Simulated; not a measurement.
```
Y C
1.0
     3.56835    0.00000    0.00000
    -1.78417    3.09028    0.00000
     0.00000    0.00000   18.22148
Y C
6 3
Direct
  0.00000 0.00000 0.26025
  0.66667 0.33333 0.59359
  0.33333 0.66667 0.92692
  0.66667 0.33333 0.07308
  0.33333 0.66667 0.40641
  0.00000 0.00000 0.73975
  0.00000 0.00000 0.00000
  0.66667 0.33333 0.33333
  0.33333 0.66667 0.66667
```

Space group R-3m.

Computed with DFT PBEsol, scalar-relativistic, plane waves, PAW.

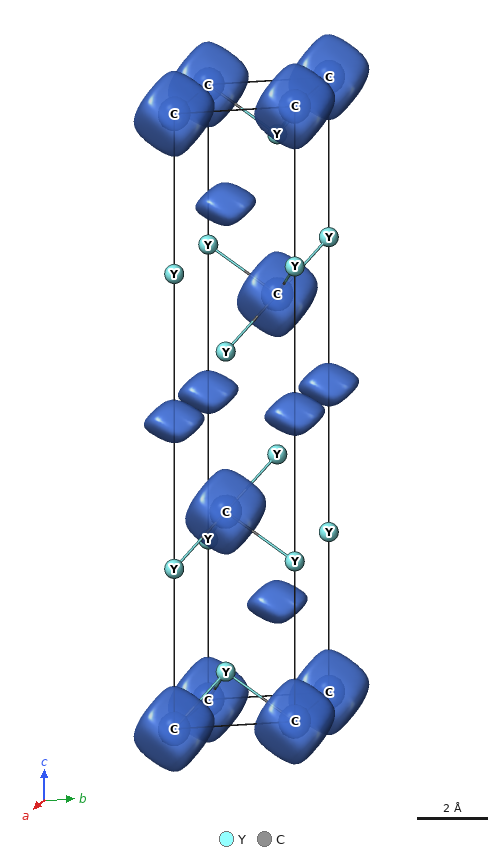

Y$_{2}$C. Isosurface of the electron localisation function at 0.65 (blue), seen slightly off an axis. Core shells and regions of very low density are left out. Sticks mark near contacts.

In a PAW calculation such maps are meaningful between the atoms, not at the nuclei.

### What do the ELF domains correspond to?

At this value the surface marks out three regions wrapped around C (the valence shell of each) and three pockets between the atoms, centred on no nucleus (multi-centre or interstitial), counted in one cell of 9 atoms. Any copies at cell faces, edges or corners count once.

Values along the shortest contacts:
Y–C (2.45 Å): the ELF peaks at about 0.80 in the valence shell of C, 0.7 Å from its nucleus, and is about 0.20 at the midpoint: no localised pair shows between them.

### Metal or insulator at this level of theory?

It has no gap at the Fermi level at this level of theory.

Time and hardware: a run of the PBEsol cell relaxation behind this (3 atoms in its input) needed 80 s on one thread of Arm Neoverse V2, with a peak memory of 0.48 GiB. Command: `dft run input.yaml --threads 1 --pin off --max-ram 3072MiB --backend cpu --events-out ev --progress --plain --runs-dir out`. The host was shared, and the program was a development build.
